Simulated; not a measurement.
A periodic structure is given below.

```
CELL_PARAMETERS angstrom
4.61507 0.00000 0.00000
0.00000 2.95519 0.00000
0.00000 0.00000 4.94751
ATOMIC_POSITIONS crystal
Ti 0.25000 0.00000 0.82019
Ti 0.75000 0.00000 0.17981
Au 0.25000 0.50000 0.32411
Au 0.75000 0.50000 0.67589
```

Question: Say what kind of structure these coordinates give.

Answer: The material is TiAu. Its lattice is primitive orthorhombic, its space group Pmma (No. 51). Cell content: 2 Ti, 2 Au, that is 2 formula units. Each Ti atom is coordinated by eight Au and four Ti in an anticuboctahedral arrangement (2.83 to 2.90 Å to Au, 2.91 to 2.96 Å to Ti). Each Au has eight Ti and four Au in an anticuboctahedral arrangement (2.83 to 2.90 Å to Ti, 2.89 to 2.96 Å to Au). The bonds build a three-dimensional framework.

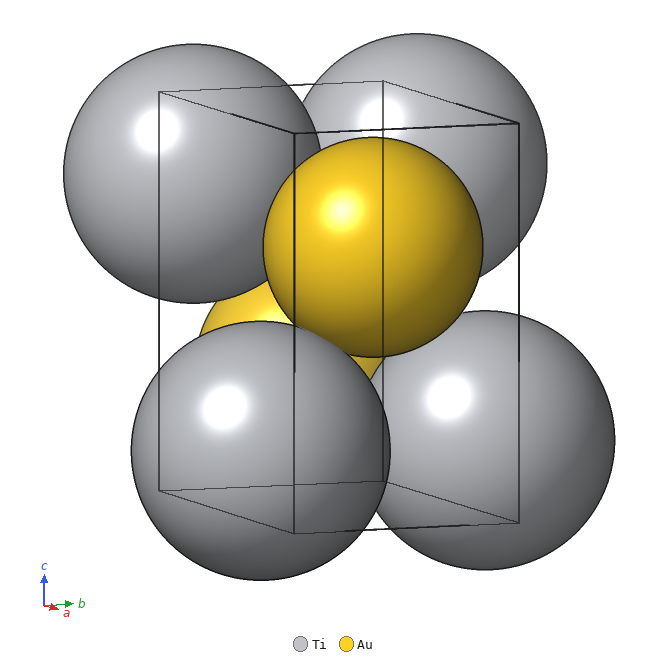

Crystal structure, space-filling style, seen slightly off an axis. The lines enclose the conventional unit cell; boundary atoms appear with their images.

Provenance: a structure listed in the Materials Project. Earlier steps of the study, as a rule a relaxation of our own, may have changed the cell and positions, so they can lie some per cent off the listed ones. The program was used for an electronic-structure calculation on it.

Time and hardware: the run behind this (4 atoms in its input) took 9.4 s (wall time) on 2 threads of Arm Neoverse V1, with a peak memory of 0.55 GiB. Launch command: `dft run input.yaml --threads 2 --pin off --max-ram 6144MiB --backend cpu --events-out ev --progress --plain --runs-dir out`. The host was shared, and the program was a development build.
